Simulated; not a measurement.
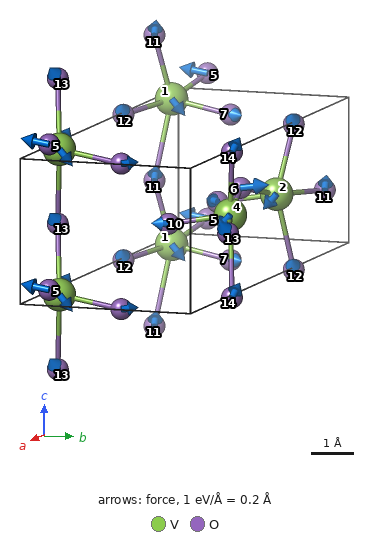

Starting geometry of a crystal of V₂O₅ (set up in Pmn2_1) with the computed forces as blue arrows. The picture is a ball-and-stick view of the cell of the calculation, seen slightly off an axis.

All numbers below come from an electronic-structure code, DFT, PBE, plane-wave PAW, default files, scalar-relativistic, frozen cores. Set-up: plane-wave cutoff 420 eV; k-point mesh 2 × 6 × 7; occupations fermi dirac; smearing width 0.02 eV; no spin polarisation; potentials kind: paw, frozen_core: stored; atoms relaxed in a fixed cell; force threshold 0.02 eV/Å; at most 60 steps.

Question: What follows when this structure is relaxed?

Answer: It isn't relaxed: the largest force vector, on O atoms, is 3.71 eV/Å. The final displacements follow the starting forces only in part (cosine between the two patterns 0.59). The largest moves, 0.86 Å, are those of O atoms. By element the largest moves are O 0.86 Å, V 0.11 Å. The lattice vectors keep their values. Among the contacts that change: O–V 2.015 → 1.876 Å, O–V 1.746 → 1.876 Å, O–V 1.923 → 2.028 Å, O–V 1.752 → 1.775 Å. Bond angles that change, for instance: O–V–O 120.1° → 96.9°, O–V–O 169.0° → 148.9°, O–V–O 85.4° → 104.6°. The space group (tolerance 0.01 Å) goes from Pmn2_1 (No. 31) to Pmmn (No. 59). After 7 geometry steps the energy has fallen by 5.495 eV per cell of the calculation. Largest force component: 3.7 eV/Å at the start, 0.017 eV/Å at the end. Cost: 23 s on 4 threads of AMD EPYC 9R45 96-Core Processor (Zen 5), on a shared host, peak memory 0.86 GiB.
